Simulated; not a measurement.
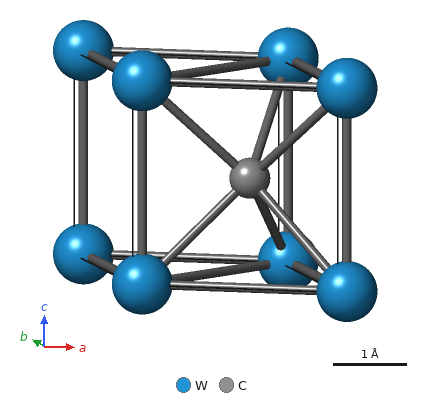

Ball-and-stick representation of a periodic structure, projected slightly off an axis. The frame is the simulation cell; atoms at its boundary are shown with their periodic copies.

The calculation's input:
```yaml
crystal:
  lattice:
    - [2.900501436, 0.0, 0.0]
    - [-1.450250718, 2.5119079273, 0.0]
    - [0.0, 0.0, 2.829]
  atoms:
    - { symbol: W, position: [0.057680806, 0.0422252806, 0.0] }
    - { symbol: C, position: [0.6666666667, 0.3333333333, 0.5] }
basis:
  ecutwfc: 420
kpoints:
  mp_grid: { grid: [18, 18, 16] }
hamiltonian:
  xc: pbesol
scf:
  occupations: { method: methfessel_paxton, width: 0.2 }
output:
  forces: true
  stress: true
  eigenvalues: true
```
Run as:
```sh
dft run input.yaml --threads 1 --pin off --max-ram 2560MiB --backend cpu --events-out ev --progress --plain --runs-dir out
```

Level of theory and settings: DFT PBEsol, scalar-relativistic, plane waves, PAW, a basis cut at 420 eV, the zone sampled with 18×18×16 points, Methfessel-Paxton smearing of 0.2 eV, no spin polarisation.

**What is the band gap, if any?**

A metal: bands cross the Fermi level.

**What is the pressure at this volume?**

The computed pressure is 3.0 GPa (compressed: it would expand). The stress isn't hydrostatic: its largest component is 6.2 GPa in size.

The structure comes from a measured structure from the Crystallography Open Database. The cell was then strained or its atoms displaced on purpose. A calculation with the program used it as input.

At this level of theory the cell isn't at rest (force components up to 1.9 eV/Å), so its distances can differ from those at equilibrium, the more so the softer the solid.

Time and hardware: the PBEsol single point behind this (2 atoms in its input) took 42 s (wall time) on one thread of Intel Xeon at 2.7 GHz, with a peak memory of 0.77 GiB. The host was shared with other jobs. The program was a development build.
